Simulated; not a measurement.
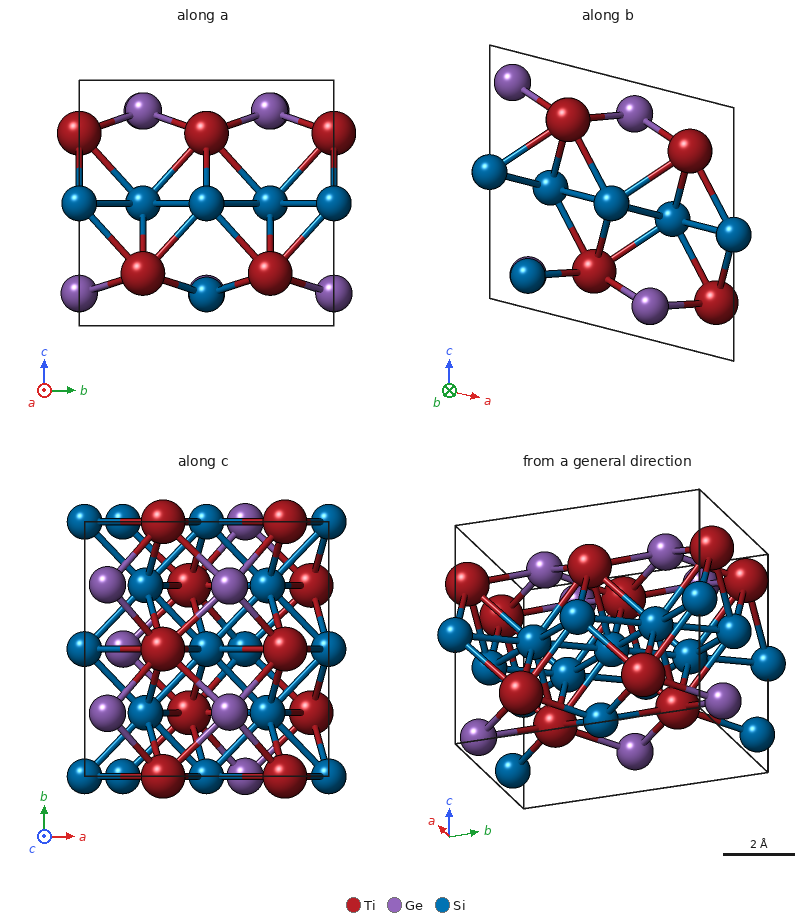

View along the a axis, along the b axis, along the c axis and from a general direction, drawn as a ball-and-stick model. Thin lines show the conventional unit cell, with boundary atoms drawn in all their periodic places.

The lattice constants are a = 7.171 Å, b = 7.244 Å, c = 7.206 Å, α = 90.00°, β = 104.41°, γ = 90.00°.

> What is the formula unit?

Ti4Si5Ge3. The cell holds 8 Ti, 10 Si, 6 Ge, counting shared atoms by their share.

> State the lattice type.

Base-centred monoclinic.

Starting structure: a structure listed in the Materials Project, with elements exchanged, so it need not be a known form of the compound. Atoms and cell were optimised with DFT PBE, scalar-relativistic, plane waves, PAW.

The PBE cell relaxation behind this (12 atoms in its input) took 7.2 min of wall time on 2 threads of virtual AMD Turin (Zen 5), with a peak memory of 1.3 GiB. The host was shared, so the time is rough. The program was a development build.
